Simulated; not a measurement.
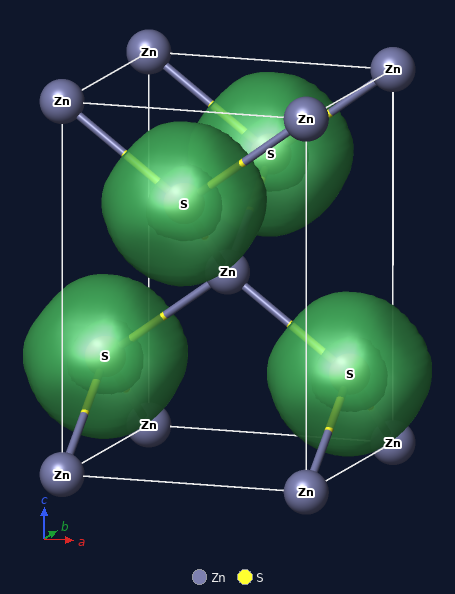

Figure 1: ZnS. Isosurface of the electron localisation function at 0.7 (green), seen slightly off an axis. Only the valence region is drawn (cores and ρ < 0.01 e/Å³ removed). Sticks mark near contacts.

Space group I-4m2; changed on purpose from its base cell (strain +0.000 along x and y, +0.040 along z, atoms carried along); computed pressure about −4 GPa in this cell.

Computed with an electronic-structure code, DFT r2SCAN, scalar-relativistic, plane waves, PAW.

In a PAW calculation such maps are meaningful between the atoms, not at the nuclei.

Input

```
crystal:
  lattice:
    - [0.0, 2.70465, 2.812836]
    - [2.70465, 0.0, 2.812836]
    - [2.70465, 2.70465, 0.0]
  atoms:
    - { symbol: Zn, position: [0.0, 0.0, 0.0] }
    - { symbol: S, position: [0.75, 0.75, 0.75] }
basis:
  ecutwfc: 500
kpoints:
  mp_grid: { grid: [8, 8, 8] }
hamiltonian:
  xc: r2scan
scf:
  occupations: { method: gaussian, width: 0.05 }
output:
  forces: true
  stress: true
  eigenvalues: true
  write_density: true
  write_potential: true
  elf: true
  volumetric_format: npy
```

Run with:

```sh
dft run input.yaml --threads 1 --pin off --max-ram 2560MiB --backend cpu --events-out ev --progress --plain --runs-dir out
```

Below, planes, directions and counts refer to the conventional cell (a = 3.82 Å, b = 3.82 Å, c = 5.63 Å, α = 90.00°, β = 90.00°, γ = 90.00°).

Question: What do the ELF domains correspond to?

Answer: The surface consists of two regions wrapped around S (the valence shell of each), counted in one cell of 4 atoms. Regions shared between cells count once.

Values along some short contacts:
Zn–S (2.37 Å): the ELF peaks at about 0.90 in the valence shell of S, 0.8 Å from its nucleus, and is about 0.60 at the midpoint.

Question: Does the calculation make it a metal, or give it a gap?

Answer: It is gapped, with a Kohn–Sham gap of 2.4 eV on the k-point mesh, an upper bound to the gap of this method.

The r2SCAN single point behind this (2 atoms in its input) took 18 s of wall time on one thread of Intel Xeon at 2.5 GHz (Skylake/Cascade Lake), with a peak memory of 0.48 GiB. The host was shared, and the program was a development build.
